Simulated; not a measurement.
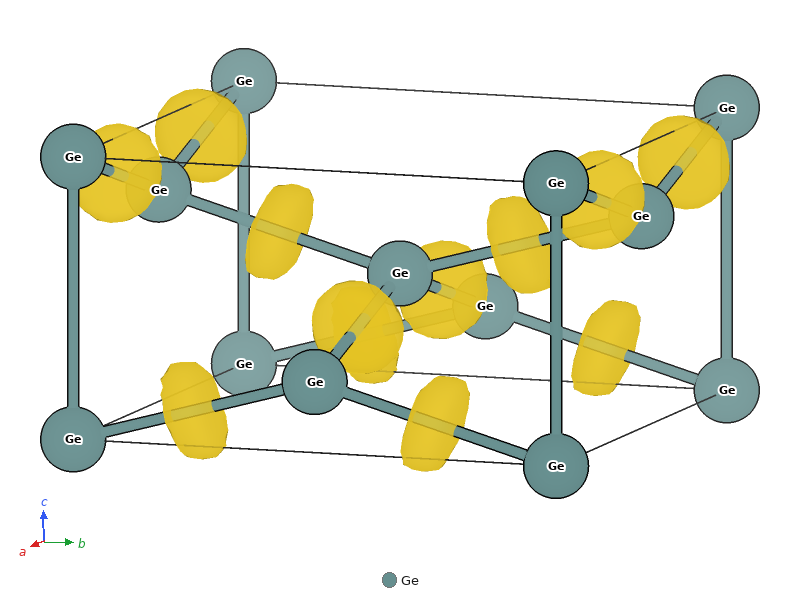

The picture shows: Ge. Isosurface of the ELF at 0.55 (yellow), seen slightly off an axis. Only the valence region is drawn (cores and ρ < 0.01 e/Å³ removed). Sticks mark near contacts.

Space group I4₁/amd; a structure from a database of computed crystals, not necessarily the ambient phase; changed on purpose from its base cell (all atoms moved at random, sigma 0.02 A a component; relaxed back).

These are results of DFT PBEsol, scalar-relativistic, plane waves, PAW, not measurements.

Q: What do the ELF domains correspond to?

A: At this value the surface marks out eight regions between bonded Ge–Ge atoms, counted in one cell of 4 atoms. Regions shared between cells count once.

Values along the shortest contacts:
Ge–Ge (2.64 Å): the ELF peaks at about 0.65 between the atoms. Ge–Ge (2.84 Å): the ELF is about 0.50 at the midpoint.

The PBEsol cell relaxation behind this (2 atoms in its input) took 2.1 min on 2 threads of Intel Xeon Platinum 8488C (Sapphire Rapids), with a peak memory of 1.1 GiB. The host was shared with other jobs. The program was a development build.
